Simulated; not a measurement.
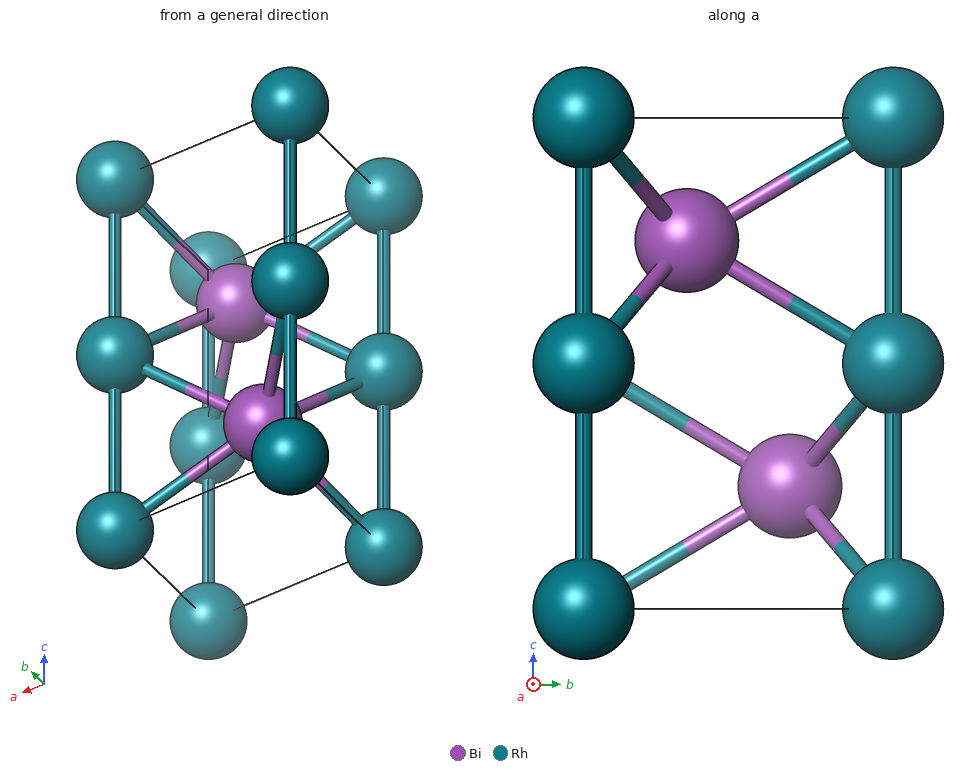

Ball-and-stick drawing of the structure, looking from a general direction and along the a axis. The conventional unit cell is outlined; an atom on or near a face, edge or corner is repeated at each equivalent position.

The cell is given by a = 4.12 Å, b = 4.12 Å, c = 5.66 Å, α = 90.00°, β = 90.00°, γ = 120.00°.

Contacts drawn as bonds: Bi–Rh up to 3.49 Å, Rh–Rh up to 3.18 Å (cut-off distances).

**What composition does the cell have?**

BiRh. The cell holds 2 Bi, 2 Rh, counting shared atoms by their share.

**What structure family is shown?**

Nickel arsenide (NiAs) type.

**Describe the environment of the Bi atoms.**

Six Rh at about 2.8 Å.

Origin of the cell: a structure as deposited in the Crystallography Open Database. Atoms and cell were optimised with DFT PBE+D3(BJ), scalar-relativistic, plane waves, PAW.

Timing: the PBE+D3(BJ) cell relaxation behind this (4 atoms in its input) took 1.8 min of wall time on one thread (processor not recorded). The program was a development build.
